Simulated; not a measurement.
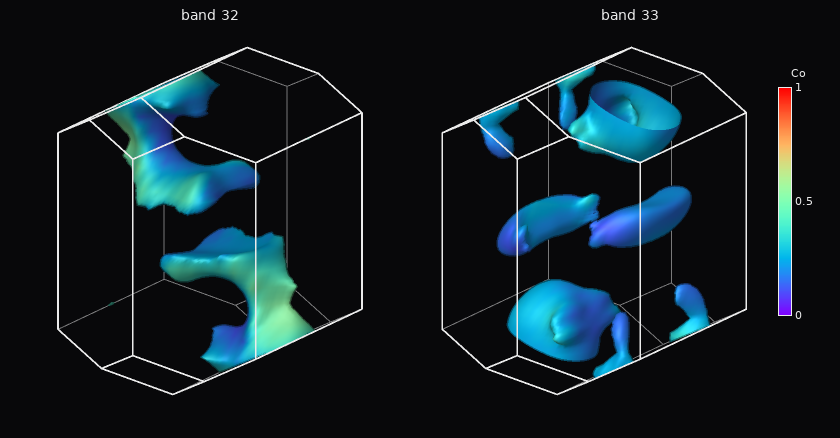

Fermi surface of CeAlCo in space group C2/m, coloured by the weight of the states on Co (Voronoi cells).

Computed with DFT PBE, scalar-relativistic, plane waves, PAW; levels and slopes on a dense k mesh at the converged density. No spin polarisation. k mesh for the levels: 16×16×14. The geometry was not relaxed. The cell comes from a database of computed structures, not from a measurement.

How much Co character do the sheets have, and what else?

Answer. Band 32: Ce (56 %), Co (33 %) and Al (12 %). Band 33: Ce (69 %), Co (21 %) and Al (9 %).

The f electrons are treated as band states by a semilocal functional, which places them too near the Fermi level in most such compounds. Spin-orbit coupling is left out; with Ce it can split, shift or remove sheets. A magnetic state wasn't tried and may lie lower. The mesh is coarse (steps of 0.10 Å⁻¹).

Run time: the run behind this (6 atoms in its input) took 5.4 min of wall time on 2 threads of Arm Neoverse N1, with a peak memory of 1.8 GiB. The host was shared, and the program was a development build.
